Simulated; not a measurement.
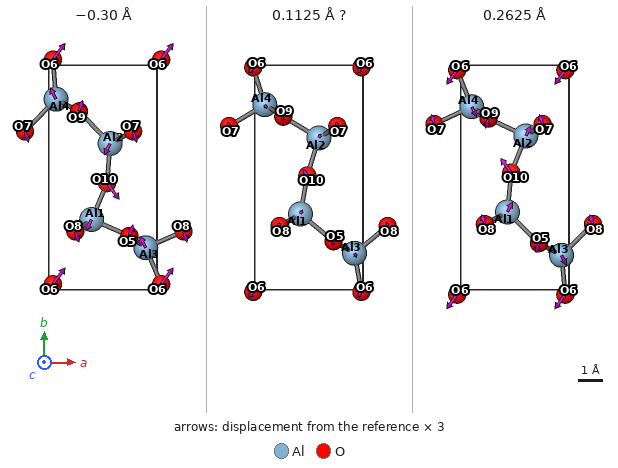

Energy scan for crystalline Al2O3 (Pnnm), in which a normal mode at the zone centre is frozen in with the cell fixed, the amplitude being the largest displacement of an atom. The picture is a ball-and-stick view of the cell of the calculation, repeated 1 × 1 × 1 with one cell outlined, seen along the c axis. Purple arrows: displacements from the reference.

Level of theory: DFT r2SCAN, scalar-relativistic, plane waves, PAW. (plane-wave cutoff 500 eV; k-point mesh 6 × 4 × 8; occupations gaussian; smearing width 0.05 eV; no spin polarisation). Energies (free energies at the smearing named) are counted from the relaxed crystal.

```tsv
largest displacement (Å)	E − E(ref) (meV/cell)
−0.3000	1718
−0.1500	424
0.0000	0
0.0375	26
0.0750	106
0.1125	?
0.1875	663
0.2250	958
0.2625	1309
```

Estimate the missing energy from the other rows, and compare with the calculation.

A straight line between the two neighbours gives 292 meV/cell. A cubic through the four nearest rows (0.0375, 0.0750, 0.1875, 0.2250) gives, with Lagrange weights, (−0.3000)(26) + (1.0000)(106) + (0.5000)(663) + (−0.2000)(958) = 238 meV/cell. The calculation gives 238 meV/cell, so the cubic is right to the digits shown and the straight line 54 meV/cell too high, as the curve bends upwards here.

The whole profile:

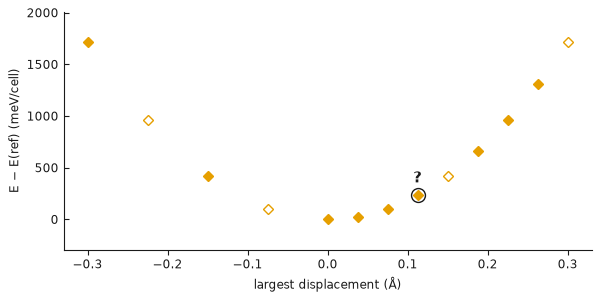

Wall times, where recorded: r2SCAN single point (9 runs, 10 atoms), 21 to 33 s each; r2SCAN phonon run, 6.7 min. They ran on 2 threads of Intel Xeon Platinum 8259CL (Skylake/Cascade Lake) or Intel Xeon Platinum 8488C (Sapphire Rapids). This isn't a like-for-like benchmark. The hosts were shared with other jobs. The program was a development build.
